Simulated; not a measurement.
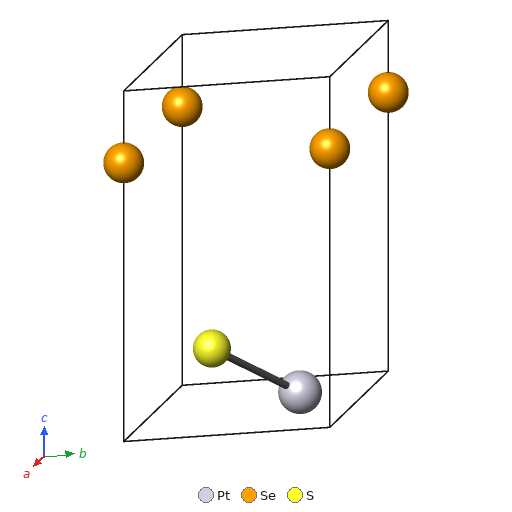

System: PtSeS, space group P3m1 (No. 156). The picture shows the cell.

Input file:
```
crystal:
  lattice:
    - [3.6640460383, 2.9e-09, 0.0]
    - [-1.8320230217, 3.1731569484, 0.0]
    - [0.0, 0.0, 6.2917666179]
  atoms:
    - { symbol: Pt, position: [0.3333333333, 0.6666666667, 0.0069147544] }
    - { symbol: Se, position: [0.0, 0.0, 0.7948707642] }
    - { symbol: S, position: [0.6666666667, 0.3333333333, 0.1982144714] }
basis:
  ecutwfc: 420
kpoints:
  mp_grid: { grid: [12, 12, 4] }
hamiltonian:
  xc: pbe
scf:
  occupations: { method: fixed }
output:
  forces: true
  stress: true
  eigenvalues: true
  polarization: {}
elastic:
  mode: relaxed_ion
  stencil: two_point
```

Run as:
```bash
dft run input.yaml --threads 1 --pin off --max-ram 2560MiB --backend cpu --events-out ev --progress --plain --runs-dir out
```

Computed with an electronic-structure code: proper piezoelectric stress tensor of an insulator from Berry phases at small strains, Voigt columns xx yy zz yz xz xy, Cartesian axes of the cell vectors; plane waves with PAW datasets, Γ-centred k mesh. Level: PBE, no spin polarisation.

- wave cutoff: 420 eV
- k mesh: 12×12×4
- occupations: fixed
- pressure: 0 GPa
- ions: relaxed
- strain amplitude: 0.002

Describe the result: the piezoelectric tensor e in Voigt notation.

The largest component is e33 = 0.170 C/m². Eight components exceed 1 % of the largest: e15 = 0.055, e16 = 0.092, e21 = 0.092, e22 = −0.092, e24 = 0.055, e31 = 0.028, e32 = 0.028, e33 = 0.170 C/m².

|  | xx | yy | zz | yz | xz | xy |
| --- | --- | --- | --- | --- | --- | --- |
| x | 0.000 | 0.000 | 0.000 | 0.000 | 0.055 | 0.092 |
| y | 0.092 | −0.092 | 0.000 | 0.055 | 0.000 | 0.000 |
| z | 0.028 | 0.028 | 0.170 | 0.000 | 0.000 | 0.000 |

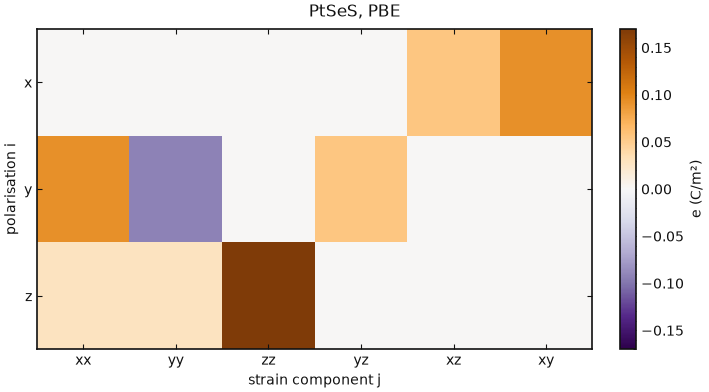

Cost: the PBE elastic-constant run behind this (3 atoms in its input) took 7.5 min on one thread of Intel Xeon 6975P-C (Granite Rapids), with a peak memory of 0.73 GiB. The host was shared, and the program was a development build.
